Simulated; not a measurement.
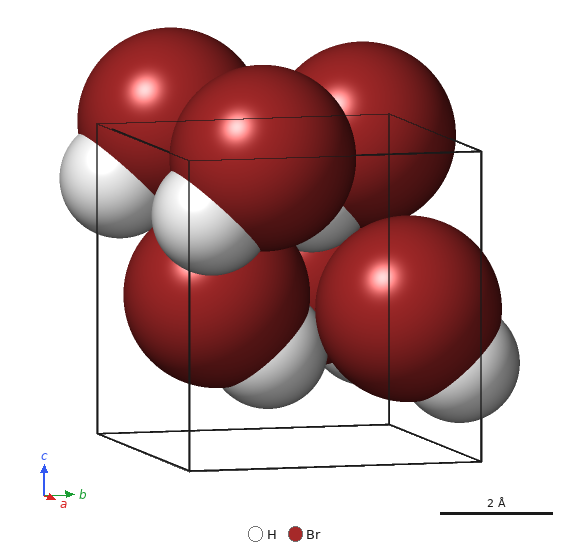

The image is a space-filling drawing of a crystal, viewed slightly off an axis. The parallelepiped is the conventional unit cell. Finite groups of bonded atoms are drawn whole. Cell: a = 6.11 Å, b = 5.43 Å, c = 5.60 Å, α = 90.00°, β = 90.00°, γ = 90.00°.

The structure is a structure as deposited in the Crystallography Open Database, scaled to 99.5 % of the listed volume; no relaxation was done. It was run through an electronic-structure code as a DFT input.

> Explain the picture.

This is HBr. The symmetry is that of Cmc2_1 (No. 36), on a base-centred orthorhombic lattice. In the cell are 4 H, 4 Br, which makes 4 formula units. H is linked to one Br at about 1.4 Å. About every Br there is one H at about 1.4 Å.

Run with DFT, PAW plane waves, PBE and these settings: wavefunction cutoff 420 eV, k-points about 0.26 Å⁻¹ apart, Fermi-Dirac smearing of 0.1 eV, no spin polarisation.

> Classify it as metallic or gapped, with the value.

An insulator at this level, with a gap of 4.78 eV on the k-mesh.

> How are the electrons shared out in a Bader analysis?

H +0.15 e; Br -0.15 e.

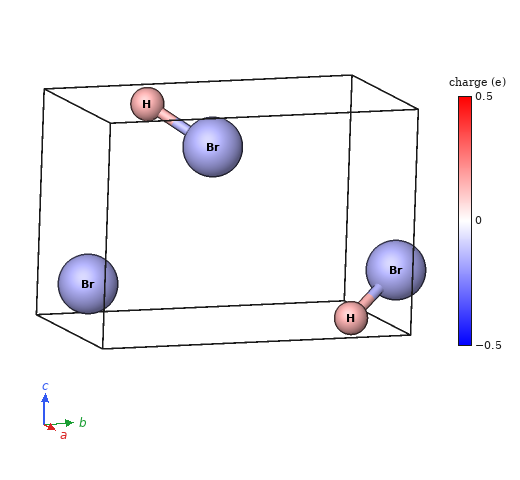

The atoms coloured by those charges. The run's cell of 4 atoms is drawn, so axes and origin can differ from the first picture.

> Does the calculation find this structure at rest?

No. The largest force is 1.77 eV/Å. The pressure is 3.7 GPa, so the cell would expand. The stress isn't hydrostatic: its largest component is 5.1 GPa in size.

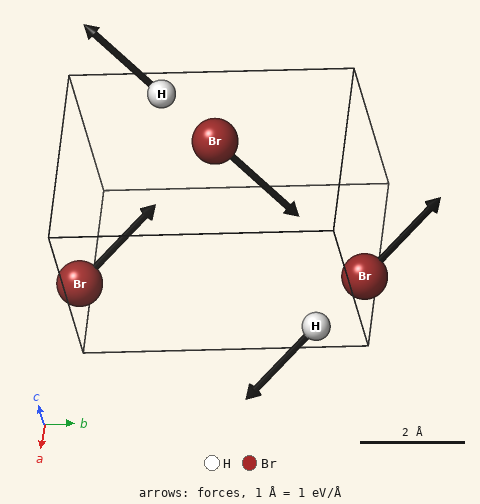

The forces as arrows. The run's cell of 4 atoms is drawn, so axes and origin can differ from the first picture.

The run behind this (4 atoms in its input, 3 SCF iterations) took 56 s of wall time on one thread (processor not recorded). The program was a development build.
